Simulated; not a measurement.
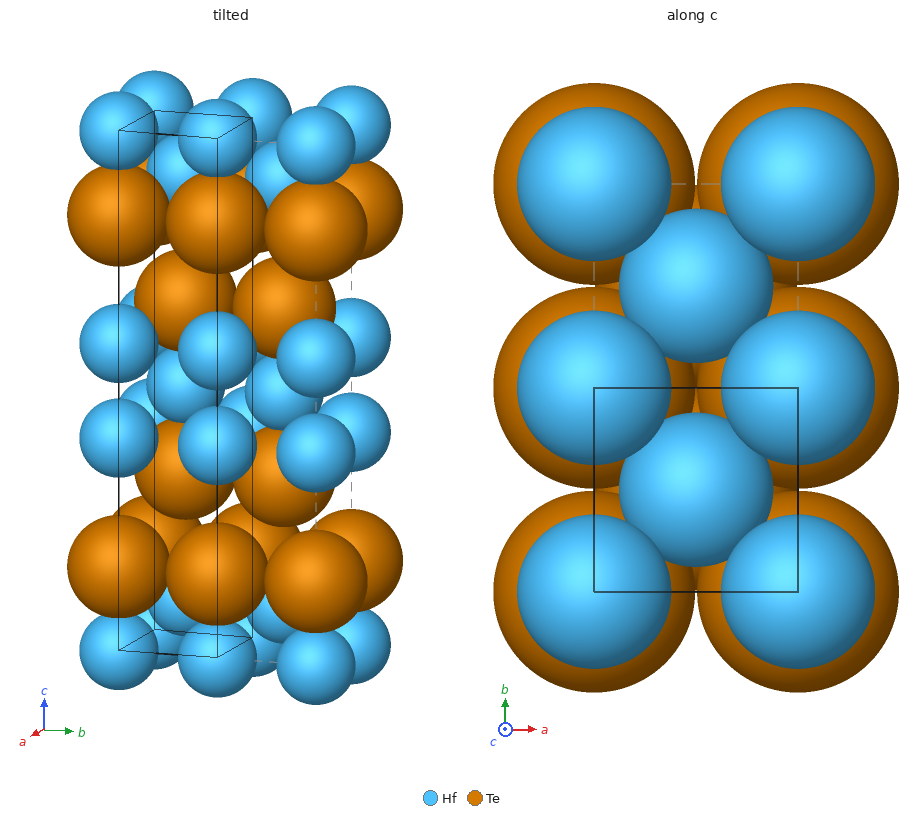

A space-filling rendering, viewed slightly off an axis and along the c axis. 1×2×1 cells are drawn; the solid outline is the conventional unit cell. Cell: a = 3.697 Å, b = 3.697 Å, c = 18.777 Å, α = 90.00°, β = 90.00°, γ = 90.00°.

State composition, symmetry and coordination.

The material is Hf3Te2. Its lattice is body-centred tetragonal, its space group I4/mmm (No. 139). Counting shared atoms by their share gives 6 Hf, 4 Te, or 10 atoms. Around each Te lie five Hf at about 2.9 to 3.0 Å. Hf takes two kinds of site: 4e with four Te and four Hf in a distorted cubic arrangement (about 2.9 Å to Te, 3.1 Å to Hf); 2a with eight Hf and two Te (about 3.1 Å to Hf, 3.0 Å to Te). Some metal-metal contacts may not be counted.

Provenance: a structure listed in the Materials Project. What is shown is the relaxed result from DFT r2SCAN, scalar-relativistic, plane waves, PAW.

Cost: the r2SCAN cell relaxation behind this (5 atoms in its input) took 3 min (wall time) on 4 threads of Intel Xeon 6975P-C (Granite Rapids), with a peak memory of 2.2 GiB. The host was shared with other jobs. The program was a development build.
